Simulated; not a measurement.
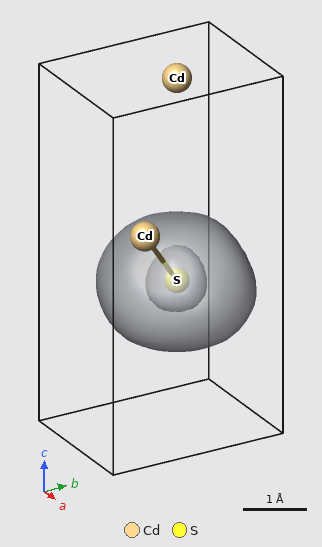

The picture shows: Cd₂S. Isosurface of the ELF at 0.65 (grey), seen slightly off an axis. Core shells and regions of very low density are left out. Sticks mark near contacts.

Space group P3m1; a cell that goes back to a database of computed crystals (as listed there, or changed since), not necessarily the ambient phase.

These are results of an electronic-structure code, Kohn-Sham DFT of a periodic cell, PBE, built-in PAW, not measurements.

The calculation's input:

```
crystal:
  lattice:
    - [4.0148164244, 0.0, 0.0]
    - [-2.0074082122, 3.4769330151, 0.0]
    - [0.0, 0.0, 5.8856375034]
  atoms:
    - { symbol: Cd, position: [0.3333333333, 0.6666666667, 0.932717] }
    - { symbol: Cd, position: [0.6666666667, 0.3333333333, 0.578735] }
    - { symbol: S, position: [0.3333333333, 0.6666666667, 0.365705] }
hamiltonian:
  xc: pbe
  pseudopotentials: { kind: paw }
kpoints:
  mp_grid: { grid: [8, 8, 5] }
scf:
  occupations: { method: fermi_dirac, width: 0.05 }
output:
  forces: true
  stress: true
  eigenvalues: true
  write_density: true
  write_potential: true
  elf: true
  volumetric_format: npy
```

Command:

```sh
dft run input.yaml --threads 2 --pin off --max-ram 5120MiB --backend cpu --events-out ev --progress --plain --runs-dir out
```

Below, planes, directions and counts refer to the conventional cell (a = 4.01 Å, b = 4.01 Å, c = 5.89 Å, α = 90.00°, β = 90.00°, γ = 120.00°).

Q: Where are the electrons localised?

A: The ELF exceeds this value in one region wrapped around S (its valence shell), counted in one cell of 3 atoms. Regions shared between cells count once. Along the contacts the grid gives the following. Cd–S (2.55 Å): the ELF peaks at about 0.85 in the valence shell of S, 0.8 Å from its nucleus, and is about 0.35 at the midpoint. Cd–S (2.64 Å): the ELF peaks at about 0.90 in the valence shell of S, 0.8 Å from its nucleus, and drops to about 0.15 between the two atoms.

Timing: the PBE single point behind this (3 atoms in its input) took 8.2 s (wall time) on 2 threads of Arm Neoverse N1, with a peak memory of 0.4 GiB. The host was shared, so the time is rough. The program was a development build.
